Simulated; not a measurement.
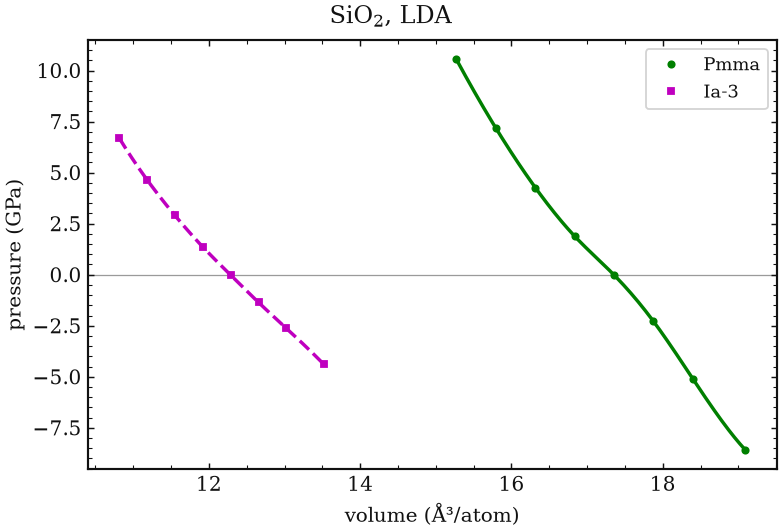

Plotted: pressure against volume, with one curve for each structure, for SiO₂.

Method: third-order Birch-Murnaghan fit to density functional energies at scaled volumes of the given relaxed cell, shape and atoms relaxed at each volume (as far as symmetry leaves them free); energies count from the fitted minimum; plane waves with PAW datasets, Γ-centred k mesh. Level: LDA, no spin polarisation.

- wave cutoff: 420 eV
- k mesh: 4×4×4
- occupations: Gaussian
- smearing width: 0.02 eV

### Order the curves by fitted equilibrium volume, smallest first.

Ia-3 12.27, Pmma 17.29 Å³/atom.

### Order the curves by fitted bulk modulus, smallest first.

Ia-3 47.0, Pmma 81.0 GPa.

Keep in mind: poor fit (Pmma); pressure derivative unusual.

The computed values:

Pmma:
```
volume (Å³/atom)  pressure (GPa)
          15.273           10.54
          15.794            7.18
          16.315            4.27
          16.835            1.89
          17.356           -0.01
          17.877           -2.28
          18.397           -5.09
          19.092           -8.58
```

Ia-3:
```
volume (Å³/atom)  pressure (GPa)
          10.813            6.70
          11.182            4.65
          11.551            2.90
          11.919            1.36
          12.288           -0.02
          12.657           -1.36
          13.025           -2.63
          13.517           -4.38
```

Wall times, where recorded: LDA relaxation (7 runs, 24 atoms), 30 to 43 s each; LDA fixed-volume relaxation (7 runs, 18 atoms), 1.9 to 3.2 min each; LDA cell relaxation (2 runs, 18 to 24 atoms), 90 s to 3.3 min each. They ran on 4 threads of Intel Xeon at 2.5 GHz (Skylake/Cascade Lake). The times give a sense of scale, and aren't a controlled comparison. The hosts were shared with other jobs. The program was a development build.
